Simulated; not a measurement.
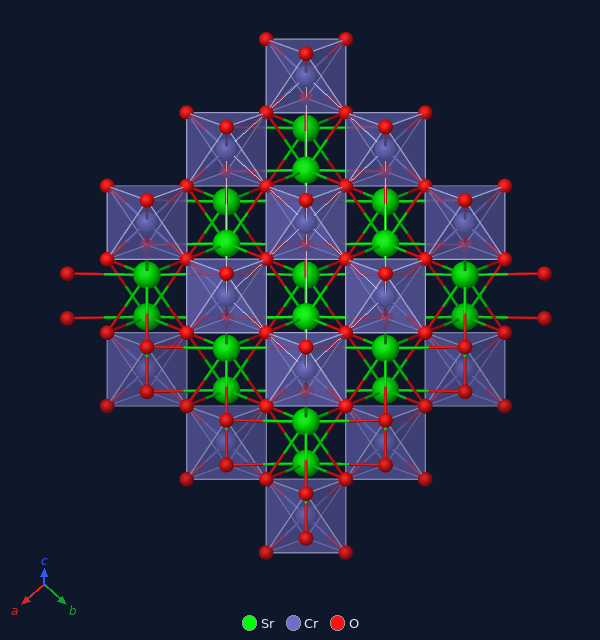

Polyhedral representation of a periodic structure, projected along [111]. The drawing covers 2×2×1 cells, and the solid lines enclose one conventional unit cell. A few atoms beyond the faces are included.

Edges and angles: a = 3.86 Å, b = 3.86 Å, c = 13.02 Å, α = 90.00°, β = 90.00°, γ = 90.00°.

Bond cut-offs: Cr–O up to 2.47 Å, O–Sr up to 3.37 Å (cut-off distances).

The composition is Sr₂CrO₄.

Question: To which lattice type does it belong?

Answer: Body-centred tetragonal.

Question: What is Sr bonded to?

Answer: Nine O at about 2.7 Å.

Question: What extended units do the bonds make?

Answer: With all bonds counted the structure is a three-dimensional framework. Leaving out the bonds to Sr, what remains is CrO4 layers parallel to (001).

Question: Identify the polyhedra and their connectivity.

Answer: The polyhedra are CrO6 octahedra; they share corners.

Origin of the cell: a structure listed in the Materials Project. It was relaxed at fixed volume with the program, DFT PBEsol, scalar-relativistic, plane waves, PAW.

At this level of theory the run's own cell isn't at rest (stretched, at -10 GPa), so its distances can differ from those at equilibrium, the more so the softer the solid.

Cost: the PBEsol fixed-volume relaxation behind this (7 atoms in its input) took 3 min (wall time) on 2 threads of AMD EPYC 9R45 (Zen 5), with a peak memory of 1.4 GiB. Launch command: `dft run input.yaml --threads 2 --pin off --max-ram 5120MiB --backend cpu --events-out ev --progress --plain --runs-dir out`. The host was shared, so the time is rough. The program was a development build.
